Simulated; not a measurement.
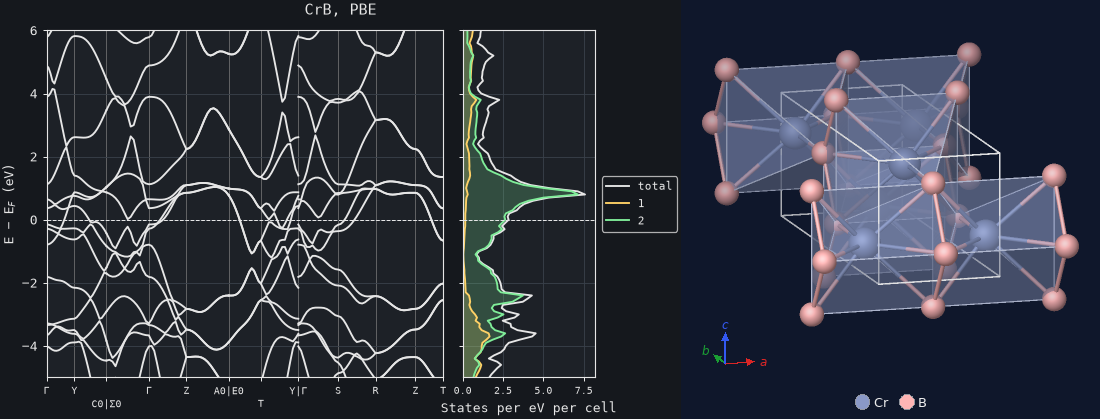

Band structure and density of states, beside the structure. Energies are counted from the Fermi level. The partial curves are projected on Löwdin-orthogonalised atomic shells.

The material is CrB, space group Cmcm (No. 63), 4 atoms in the cell.

Computed with an electronic-structure code: DFT PBE, scalar-relativistic, plane waves, PAW, no spin polarisation, 16×16×16 k mesh, 420 eV cutoff, Gaussian smearing of 0.1 eV.

### Assign each number in the legend. The candidates: B 2p, Cr 3d.

1 is B 2p; 2 is Cr 3d.

### Is there a gap at the Fermi level?

A metal: 3 bands cross the Fermi level along this path.

The run has no spin polarisation, so a magnetic state may lie lower.

The PBE single point behind this needed 4.6 min of wall time on one thread of Intel Xeon at 2.5 GHz (Skylake/Cascade Lake). Shared host; development build.
